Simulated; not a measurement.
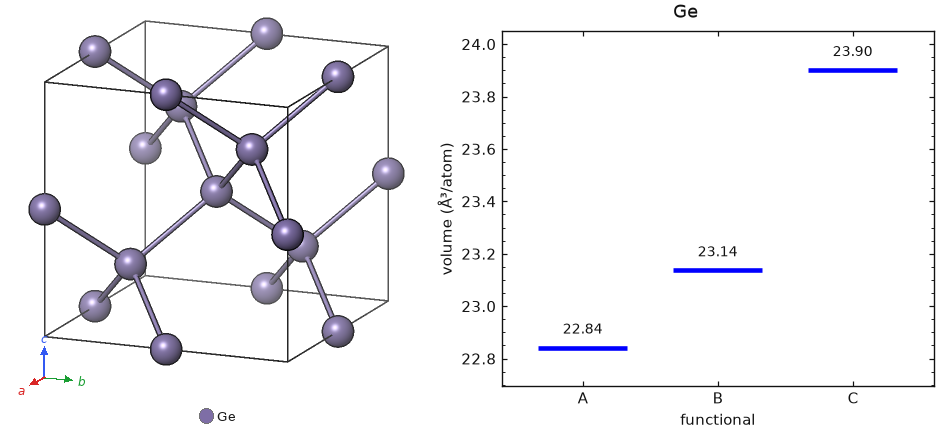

Plotted: volume by functional for Ge, space group Fd-3m (No. 227). The labels are replaced by letters. In alphabetical order the cases are: PBE; PBE+D3(BJ); PBEsol. The conventional cell is drawn beside the plot.

Structure:
```cif
data_structure
_symmetry_space_group_name_H-M 'P 1'
_symmetry_Int_Tables_number 1
_cell_length_a 4.0007
_cell_length_b 4.0007
_cell_length_c 4.0007
_cell_angle_alpha 60.000
_cell_angle_beta 60.000
_cell_angle_gamma 60.000
_cell_volume 45.28
loop_
_atom_site_label
_atom_site_type_symbol
_atom_site_fract_x
_atom_site_fract_y
_atom_site_fract_z
_atom_site_occupancy
Ge1 Ge 0.00000 0.00000 0.00000 1
Ge2 Ge 0.25000 0.25000 0.25000 1
```

Computed with an electronic-structure code: volume and cell lengths of one structure relaxed by several density functionals; plane waves with PAW datasets, Γ-centred k mesh. All runs: no spin polarisation.

- occupations: Gaussian
- smearing width: 0.1 eV

The space group named is that of the starting cell.

Question: Which letter stands for which functional?

Answer: A: PBEsol (22.8 Å³/atom); B: PBE+D3(BJ) (23.1 Å³/atom); C: PBE (23.9 Å³/atom).

Note: the gap is small or closes, and spin-orbit coupling could change it.

Run times: 3 of the runs behind this (inputs of 2 atoms) took 6.9 to 16 s of wall time each, on 1 to 2 threads of AMD EPYC 9R14 (Zen 4) or Intel Xeon Platinum 8488C (Sapphire Rapids). The hosts were shared with other jobs. The program was a development build.
